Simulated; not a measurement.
Run report: Nb₂N, single-point calculation

The run: single-point calculation of Nb₂N (P-31m, 9 atoms in the cell). Method and program: DFT PBE, scalar-relativistic, plane waves, PAW, spin-polarised.

The structure derives from a Materials Project entry. It belongs to a series of runs on one base structure; here: structure listed in a database for this formula (P-31m, No. 162). Figures and captions count atoms from 1; the log counts them from 0 in places.

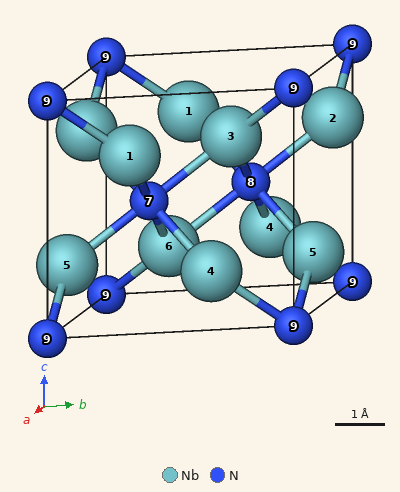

The input geometry (ball-and-stick view of the cell of the calculation, seen slightly off an axis; atoms are numbered from 1 in the order of the input). Near neighbours in the crystal (not all of them lie inside the picture): Nb has 3 N at 2.17 to 2.18 Å; N has 6 Nb at 2.17 to 2.18 Å.

## Key numbers

```tsv
quantity	value
outcome	converged
space group (tolerance 0.01 Å)	P-31m (162)
electrons treated	93
free energy	−28474.1436 eV
Fermi energy	18.168 eV
gap on the k-point mesh	none (metallic)
net moment of the cell	0.00 μB
integrated absolute moment	0.00 μB
pressure	−3.08 GPa
largest force (length of the vector)	0.135 eV/Å
hardware	1 thread of Arm Neoverse V2, 128 GiB of memory available, shared host
wall time	25 s
peak memory	0.54 GiB
```

## Notes

The program warns: spin is on but no starting moments are given; the state was not tested for a lower one.

## Input
```yaml
crystal:
  lattice:
    - [5.33466798, 0.0, 0.0]
    - [-2.66733399, 4.6199579914, 0.0]
    - [0.0, 0.0, 5.0121240201]
  atoms:
    - { symbol: Nb, position: [0.0, 0.3341668, 0.75229846] }
    - { symbol: Nb, position: [0.3341668, 0.0, 0.75229846] }
    - { symbol: Nb, position: [0.6658332, 0.6658332, 0.75229846] }
    - { symbol: Nb, position: [0.0, 0.6658332, 0.24770154] }
    - { symbol: Nb, position: [0.6658332, 0.0, 0.24770154] }
    - { symbol: Nb, position: [0.3341668, 0.3341668, 0.24770154] }
    - { symbol: "N", position: [0.66666667, 0.33333333, 0.5] }
    - { symbol: "N", position: [0.33333333, 0.66666667, 0.5] }
    - { symbol: "N", position: [0.0, 0.0, 0.0] }
basis:
  ecutwfc: 420
kpoints:
  mp_grid: { grid: [6, 6, 4] }
hamiltonian:
  xc: pbe
scf:
  occupations: { method: gaussian, width: 0.1 }
  lower_state_search: "off"
output:
  forces: true
  stress: true
  eigenvalues: true
  populations: true
magnetization:
  spin_polarized: true
```

Run as:
```bash
dft run input.yaml --threads 1 --pin off --max-ram 2560MiB --backend cpu --events-out ev --progress --plain --runs-dir out
```

## The program's output
```
band count auto-derived: 65 (N_el = 93.0; filled up to band 47; 56 by the electrons, moments and atoms)
Engine: dft, aarch64-unknown-linux-gnu
Pseudopotentials: kind: paw
Pseudopotential: Nb, paw, valence charge 13, recommended cutoff 420 eV (normal), Nb.paw
Pseudopotential: N, paw, valence charge 5, recommended cutoff 420 eV (normal), N.paw
Functional definition: PBE
  parameter kappa = 0.804
  parameter beta = 0.06672455060314922
  exchange = pbe_x(kappa = kappa, mu = beta*pi^2/3)
  correlation = pbe_c(beta = beta)
Crystal: 9 atoms, lattice volume = 123.529 Å³
Basis set: ecut = 420 eV, 2387 PW (Γ), exchange–correlation on 72×72×72 points (8 copies of the dense FFT grid, shifted against one another)
Bands: 65, of which v1, the nominal top of the filled ones, is band 47 counted from 1 (46 counted from 0)
Symmetry: 12 space group operations
Space group: P-31m (ITA 162), of the structure as read, at distance tolerance 5.0e-5 Å
k-points: 24 of 144
Non-local potential: Nb, projectors of the file, l = 0: 3, l = 1: 2, l = 2: 2, l = 3: 1
Non-local potential: N, projectors of the file, l = 0: 2, l = 1: 2, l = 2: 1
PAW form: soft (Blöchl's): semilocal exchange-correlation on the pseudo side does not see the compensation charge
PAW one-centre angular grid: Nb, 590 points (default); XC on 64 Gauss nodes
PAW one-centre angular grid: N, 110 points (default); XC on 64 Gauss nodes
Initial density: superposition of atomic densities (chi_scale 0.1, normalization cell, long waves kept (reshape's long-wave potential 0.03 eV rms))
Initial wavefunctions: pseudopotential atomic-orbital guess
Functional: x = pbe(κ = 0.804, μ = 0.2195149727645171), c = pbe(β = 0.06672455060314922)
SCF iter   1: F=—  HF=-28477.168847 eV  |F-HF|=—  |Δ(HF+E_count)|=         —  Δρ=3.94e-2 (↑3.94e-2 ↓3.94e-2)  dr2=1.00e1  dr2_m=0.00e0  M=0.000 μB ∫|m|=0.000 μB  β_m=0.30  ethr=3.10e-3  ⟨swp⟩=5.1  Hψ=5752  notcnv=0  defer=31
preconditioner: auto → Kerker (q_TF=auto, 2.602 Å⁻¹)  [metal: Δε(μ)=0.049 eV  Ē_g=8.621 eV  σ=0.100 eV  W_gap=0.27  n_scr=28 (ndim 8)  ℏωp=22.4 eV  f_vac=0.000  D(μ)=2.62/eV (n_scr^D=20)]
spin=Collinear: Kerker preconditioning applied to the charge; magnetization (m = ρ↑ − ρ↓) channel mixes plain (no charge-response kernel on spin).
SCF iter   2: F=—  HF=-28475.571756 eV  |F-HF|=—  |Δ(HF+E_count)|=    1.60e0  Δρ=2.73e-2 (↑2.73e-2 ↓2.73e-2)  dr2=4.65e0  dr2_m=0.00e0  M=0.000 μB ∫|m|=0.000 μB  β_m=0.56  ethr=3.10e-3  ⟨swp⟩=2.9  Hψ=2468  notcnv=0  defer=271
preconditioner: auto → Resta (q_TF=auto, 2.602 Å⁻¹)  ε∞=8.2  [insulator: Δε(μ)=0.131 eV  Ē_g=8.376 eV  σ=0.100 eV  W_gap=0.53  n_scr=28 (ndim 8)  ℏωp=22.4 eV  f_vac=0.000  D(μ)=2.66/eV (n_scr^D=20)  ε∞_Penn≈8.2]
spin=Collinear: Resta preconditioning applied to the charge; magnetization (m = ρ↑ − ρ↓) channel mixes plain (no charge-response kernel on spin).
SCF iter   3: F=—  HF=-28467.098647 eV  |F-HF|=—  |Δ(HF+E_count)|=    8.47e0  Δρ=4.22e-2 (↑4.22e-2 ↓4.18e-2)  dr2=1.24e-1  dr2_m=1.96e0  M=8.183 μB ∫|m|=8.183 μB  ethr=3.10e-3  ⟨swp⟩=3.0  Hψ=2547  notcnv=0  defer=271
Mixer restart at iter 3: flushing history
SCF iter   4: F=—  HF=-28472.809333 eV  |F-HF|=—  |Δ(HF+E_count)|=         —  Δρ=3.67e-2 (↑3.67e-2 ↓3.30e-2)  dr2=2.67e-1  dr2_m=1.32e0  M=1.455 μB ∫|m|=1.647 μB  β_m=0.56  ethr=1.33e-4  ⟨swp⟩=3.5  Hψ=7018  notcnv=0  defer=534
SCF iter   5: F=—  HF=-28473.744272 eV  |F-HF|=—  |Δ(HF+E_count)|=   9.35e-1  Δρ=1.93e-2 (↑1.93e-2 ↓1.75e-2)  dr2=9.07e-2  dr2_m=3.64e-1  M=0.841 μB ∫|m|=1.004 μB  β_m=0.78  ethr=1.33e-4  ⟨swp⟩=2.5  Hψ=5186  notcnv=0  defer=487
SCF iter   6: F=—  HF=-28474.148396 eV  |F-HF|=—  |Δ(HF+E_count)|=   4.04e-1  Δρ=4.45e-3 (↑4.45e-3 ↓2.67e-3)  dr2=5.03e-2  dr2_m=3.48e-3  M=0.129 μB ∫|m|=0.188 μB  β_m=0.66  ethr=9.75e-5  ⟨swp⟩=2.4  Hψ=5041  notcnv=0  defer=487
SCF iter   7: F=—  HF=-28474.141041 eV  |F-HF|=—  |Δ(HF+E_count)|=   7.36e-3  Δρ=1.36e-3 (↑1.24e-3 ↓1.36e-3)  dr2=9.53e-4  dr2_m=1.68e-3  M=0.074 μB ∫|m|=0.118 μB  β_m=0.83  ethr=5.41e-5  ⟨swp⟩=2.0  Hψ=3882  notcnv=0  defer=487
Mixer restart at iter 7: flushing history
SCF iter   8: F=—  HF=-28474.143673 eV  |F-HF|=—  |Δ(HF+E_count)|=         —  Δρ=1.74e-4 (↑1.74e-4 ↓1.74e-4)  dr2=9.41e-5  dr2_m=0.00e0  M=0.000 μB ∫|m|=0.000 μB  β_m=0.83  ethr=1.02e-6  ⟨swp⟩=4.3  Hψ=3773  notcnv=0  defer=181
SCF iter   9: F=—  HF=-28474.143647 eV  |F-HF|=—  |Δ(HF+E_count)|=   2.59e-5  Δρ=7.13e-5 (↑7.13e-5 ↓7.13e-5)  dr2=2.25e-5  dr2_m=0.00e0  M=0.000 μB ∫|m|=0.000 μB  β_m=0.78  ethr=1.01e-7  ⟨swp⟩=2.4  Hψ=2651  notcnv=0  defer=181
SCF iter  10: F=—  HF=-28474.143643 eV  |F-HF|=—  |Δ(HF+E_count)|=   3.92e-6  Δρ=2.68e-5 (↑2.68e-5 ↓2.68e-5)  dr2=4.25e-6  dr2_m=0.00e0  M=0.000 μB ∫|m|=0.000 μB  β_m=0.71  ethr=2.41e-8  ⟨swp⟩=2.0  Hψ=1809  notcnv=0  defer=181
SCF iter  11: F=—  HF=-28474.143642 eV  |F-HF|=—  |Δ(HF+E_count)|=   6.92e-7  Δρ=1.04e-5 (↑1.04e-5 ↓1.04e-5)  dr2=6.43e-7  dr2_m=0.00e0  M=0.000 μB ∫|m|=0.000 μB  β_m=0.86  ethr=4.57e-9  ⟨swp⟩=2.0  Hψ=1639  notcnv=0  defer=181
SCF iter  12: F=-28474.143642 eV  HF=-28474.143642 eV  |F-HF|=2.27e-8  |Δ(HF+E_count)|=   1.15e-7  Δρ=2.24e-6 (↑2.24e-6 ↓2.24e-6)  dr2=2.99e-8  dr2_m=0.00e0  M=0.000 μB ∫|m|=0.000 μB  ethr=1.08e-10  ⟨swp⟩=8.5  Hψ=7129  notcnv=0
SCF 1 converged in 12 iterations: F = -28474.143642 eV  dr2 = 2.99e-8
  greatest PAW one-centre occupation: 0.998 electrons in one spin orbital (limit 2), on the Nb atom at site 5 (counted from 0), in its partial waves of l = 0
```

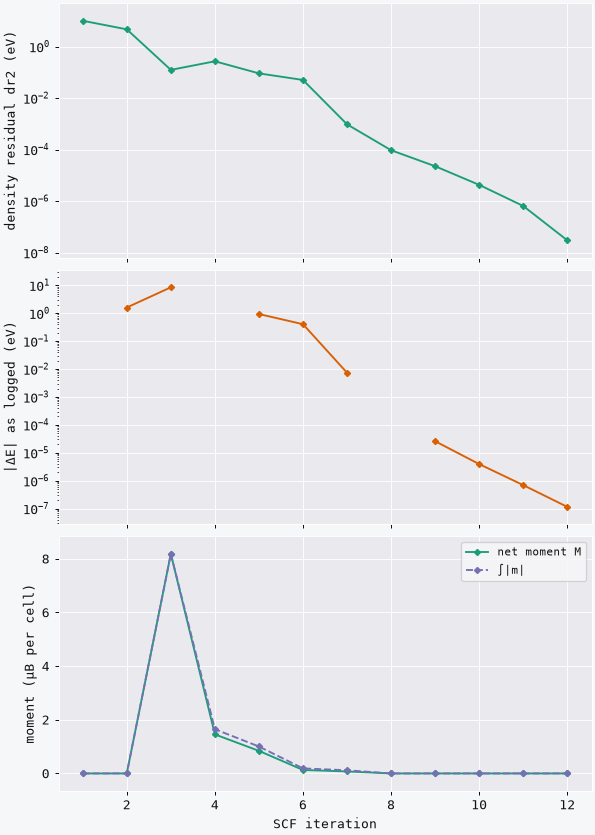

Convergence of the self-consistent field: density residual dr2, size of the energy change and magnetic moment against the SCF iteration. The residual comes down, with one marked jump up, by a factor of about 2, at step 4. The net moment starts and ends at 0.0 μB per cell, with excursions between 0.0 and 8.2 on the way, and ∫|m| falls to zero.

```
SCF converged after 12 iterations
Magnetization: 0.0000 μB (46.5000 up, 46.5000 down)
Absolute magnetization: 0.0000 μB (∫|ρ↑−ρ↓|)
Spin contamination: 0.0000 ħ² per cell (⟨S²⟩ above its minimum at these occupations)
Per-site moments (μB) at R_I (Å): [(0.0, 0.8961089150729817), (0.0, 0.8961089150729817), (0.0, 0.8961089150729817), (0.0, 0.8961089150729817), (0.0, 0.8961089150729817), (0.0, 0.8961089150729817), (0.0, 0.899333140357278), (0.0, 0.899333140357278), (0.0, 0.8961089150729817)]
Free energy (F): -28474.143642 eV
Harris-Foulkes:  -28474.143642 eV  (|F-HF|=2.27e-8)
Internal energy: -28474.121194 eV  (E = F + TS)
E sigma→0 (E₀):  -28474.132418 eV
Entropy (-TS):   -0.022449 eV (-2.494 meV/atom)
Fermi energy:    18.168408 eV
--- Per-component energies (eV) ---
  E_band       = -346.705627
  E_kinetic    = 2758.778167
  E_local      = -4617.342543  (includes V_loc(G=0)·N_el)
  E_nonlocal   = 845.951181
  E_hartree    = 1436.941547
  E_xc         = -1235.910145
  E_vxc        = -1510.394230  (∫ρ·V_xc dr)
  E_paw        = -18818.664695  (= ΣΔE_a)
  E_vpaw       = -697.583094  (= ΣTr[D̂ρ^β])
  E_aug_tail   = 0.000346  (compensation charges beyond the density's cutoff)
  E_ewald      = -8843.875051
  E_smearing   = -0.022449  (= −TS)
  E_closure    = -0.000000  (closes the sum)
  Σ components = -28474.143642   (vs F -28474.143642, Δ=0.00e0)
--- Forces (eV/Å), atoms counted from 1 ---
  atom   1  Nb     0.03966617    -0.06870383    -0.10984477
  atom   2  Nb    -0.07933235     0.00000000    -0.10984477
  atom   3  Nb     0.03966617     0.06870383    -0.10984477
  atom   4  Nb    -0.03966617     0.06870383     0.10984477
  atom   5  Nb     0.07933235     0.00000000     0.10984477
  atom   6  Nb    -0.03966617    -0.06870383     0.10984477
  atom   7  N      0.00000000     0.00000000     0.00000000
  atom   8  N      0.00000000    -0.00000000     0.00000000
  atom   9  N     -0.00000000     0.00000000     0.00000000
  max |Σ_I F_I| component: 2.89e-17 eV/Å
--- Stress (GPa, compression-positive) ---
       -2.668018       0.000000      -0.000000
        0.000000      -2.668018       0.000000
       -0.000000      -0.000000      -3.916231
  P = ⅓ Tr σ = -3.0841 GPa (-30.841 kbar)
--- Band table (eV; the first three rows and the last of 48) ---
  k-point 0 ↑: bands = ["-37.2533", "-37.1075", "-37.0752", "-37.0752", "-37.0741", "-37.0741", "-14.0633", "-13.6801", "-13.4574", "-13.4574", "-13.4510", "-13.4510", "-13.4330", "-13.3087", "-13.3082", "-13.1956", "-13.1956", "-13.1810", "-13.1810", "-12.9060", "-12.9060", "-12.7993", "-12.7993", "-12.7793", "1.5503", "2.5592", "3.2114", "10.8827", "11.9174", "11.9174", "12.0266", "12.0266", "12.6576", "12.7826", "12.7826", "12.9970", "13.5427", "15.4798", "15.9991", "15.9991", "16.5250", "16.5250", "17.0884", "17.3498", "17.7243", "17.7243", "17.8893", "17.9837", "17.9837", "18.6912", "18.6912", "19.9527", "19.9527", "20.4676", "20.9558", "20.9558", "21.1030", "21.1650", "21.1650", "21.3983", "21.9573", "21.9573", "22.1638", "23.2241", "23.2329"]
  k-point 1 ↑: bands = ["-37.2323", "-37.1291", "-37.0763", "-37.0763", "-37.0730", "-37.0730", "-13.9359", "-13.6485", "-13.6485", "-13.6315", "-13.4196", "-13.4196", "-13.4021", "-13.3610", "-13.3583", "-13.1856", "-13.1856", "-13.0417", "-13.0417", "-12.9117", "-12.8816", "-12.8816", "-12.8016", "-12.8016", "1.7999", "2.5787", "2.9787", "11.0650", "11.1227", "11.1227", "12.3598", "12.3598", "12.4489", "12.5985", "13.1634", "13.1634", "14.4183", "15.7457", "16.2006", "16.2006", "16.5715", "16.5715", "16.7990", "17.1300", "17.2802", "17.2802", "17.7013", "18.5063", "18.5063", "19.2949", "19.2949", "19.5588", "19.6521", "19.6521", "20.6384", "20.6384", "21.2754", "21.2754", "21.4064", "21.6101", "22.0293", "22.0293", "22.0544", "22.7073", "23.1830"]
  k-point 2 ↑: bands = ["-37.1836", "-37.1783", "-37.0768", "-37.0768", "-37.0724", "-37.0724", "-13.7316", "-13.7316", "-13.6543", "-13.6325", "-13.5442", "-13.4805", "-13.4805", "-13.4519", "-13.1805", "-13.1648", "-13.1099", "-13.1099", "-12.9888", "-12.9888", "-12.8621", "-12.8621", "-12.7938", "-12.7938", "2.3205", "2.4746", "2.5984", "10.7731", "10.7731", "11.3631", "12.0020", "12.2749", "12.2749", "12.5417", "13.5129", "13.5129", "15.8546", "16.0364", "16.0982", "16.2967", "16.2967", "16.5994", "16.8276", "16.8276", "17.0432", "17.0432", "17.3313", "18.7167", "18.7167", "18.7965", "19.9360", "19.9360", "19.9691", "19.9691", "20.3520", "20.3520", "20.6271", "20.6271", "21.6622", "21.7603", "21.7603", "22.2334", "22.6259", "22.6264", "22.8799"]
  k-point 23 ↓: bands = ["-37.1414", "-37.1414", "-37.1371", "-37.0814", "-37.0801", "-37.0801", "-13.8304", "-13.8304", "-13.6921", "-13.4751", "-13.4320", "-13.4320", "-13.3931", "-13.3040", "-13.3040", "-13.1231", "-13.1036", "-13.1036", "-13.0091", "-13.0091", "-12.9805", "-12.8545", "-12.8415", "-12.8415", "2.4114", "2.4114", "2.5113", "11.1609", "11.3911", "11.3911", "12.3138", "12.3138", "12.6971", "12.8614", "12.8614", "12.9203", "14.6724", "15.3527", "15.4353", "15.4353", "15.7907", "15.7907", "16.9849", "16.9849", "17.0120", "17.5629", "17.5629", "18.5426", "19.3459", "19.8844", "19.8844", "20.1593", "20.2802", "20.2802", "20.7402", "20.7402", "21.1602", "21.1602", "21.4653", "21.7915", "21.8402", "21.8402", "22.5662", "22.5662", "22.6966"]
--- Löwdin populations: 9 sites ---
  site symbol       q [e]    m [muB]
     0     Nb     12.6492     0.0000
     1     Nb     12.6492     0.0000
     2     Nb     12.6492     0.0000
     3     Nb     12.6492     0.0000
     4     Nb     12.6492     0.0000
     5     Nb     12.6492     0.0000
     6      N      5.5564     0.0000
     7      N      5.5564     0.0000
     8      N      5.5413     0.0000
  spilling = 0.004848 (of n_electrons = 93.000000)
```

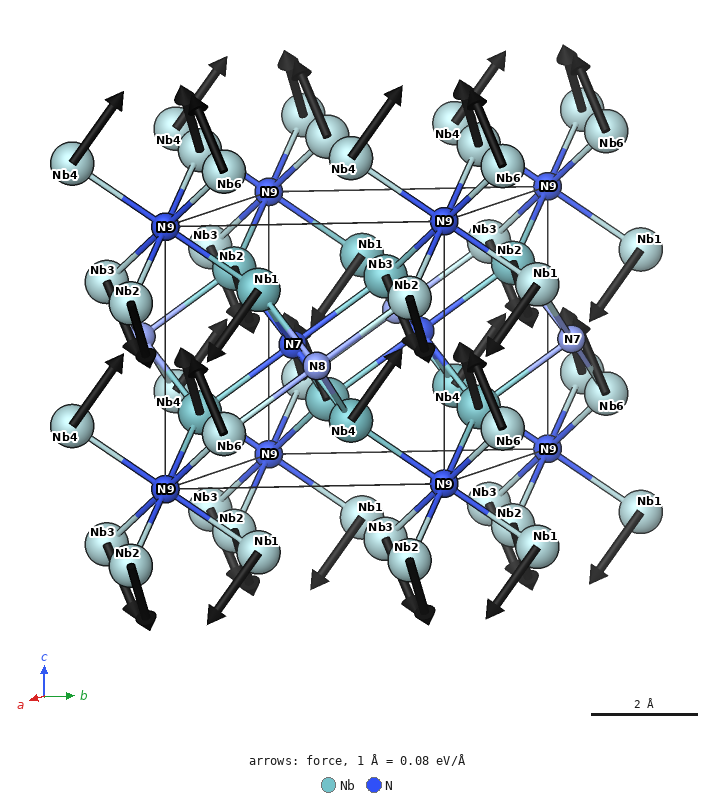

Forces on the atoms as black arrows (ball-and-stick view of the cell of the calculation, seen slightly off an axis; neighbours outside the cell are drawn fainter; atoms are numbered from 1 in the order of the input). The largest act on all 6 Nb atoms (0.14 eV/Å). The geometry is not a stationary point of this energy.

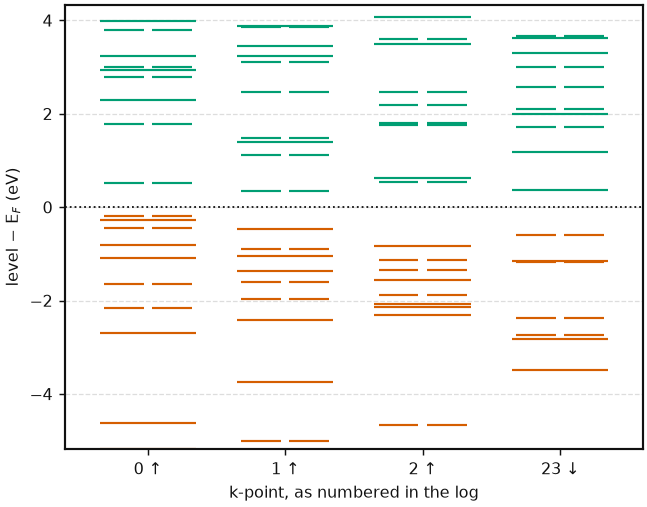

Kohn–Sham levels near the Fermi level (dotted) at the few k-points that the log prints; levels within 0.02 eV of each other stand side by side. The system is metallic on the full mesh.
